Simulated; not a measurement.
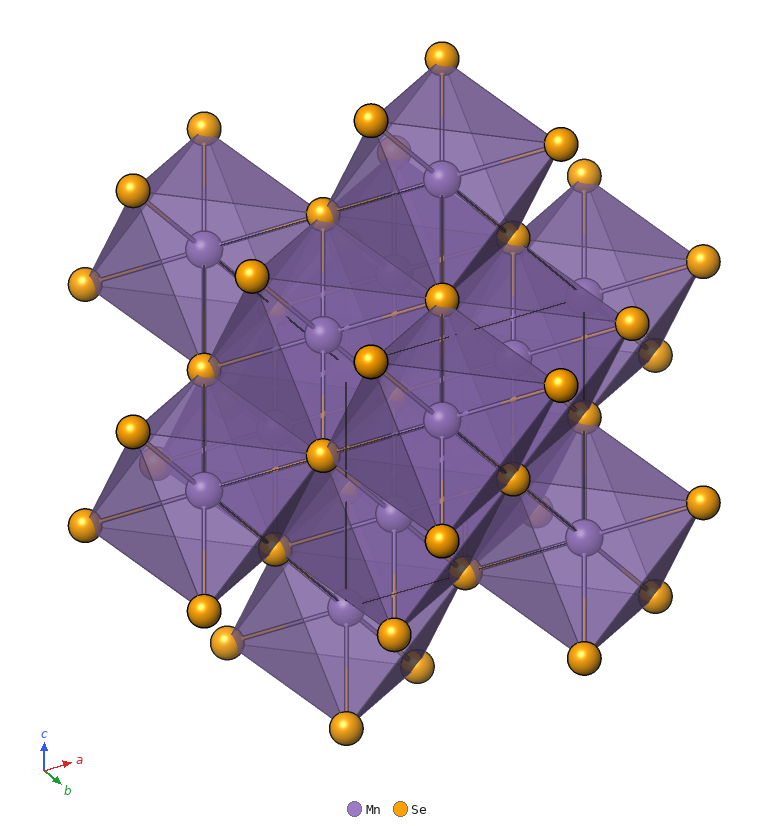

Polyhedral drawing of the structure, looking from a general direction. Thin lines show the conventional unit cell, with boundary atoms drawn in all their periodic places. Some atoms of the next cells are drawn as well.

Size of the cell: a = 5.448 Å, b = 5.448 Å, c = 5.448 Å, α = 90.00°, β = 90.00°, γ = 90.00°.

Bonding distances used: Mn–Se up to 3.37 Å (cut-off distances).

The composition is MnSe.

State the lattice type.

Face-centred cubic.

State the space group and its number.

Fm-3m (No. 225), with Mn on 4a and Se on 4b.

What lies around Mn?

Six Se in an octahedral arrangement at about 2.7 Å.

Does the bonding give isolated units, chains, sheets or a framework?

The bonds build a three-dimensional framework.

What polyhedra appear, and what do they share?

The polyhedra are MnSe6 octahedra; they share corners and edges.

Starting structure: a structure as deposited in the Crystallography Open Database. Earlier steps of the study may have refined or changed the cell and positions. It was run through an electronic-structure code as a DFT input.

Timing: the run behind this (4 atoms in its input) took 11 s (wall time) on 2 threads (processor not recorded). The program was a development build.
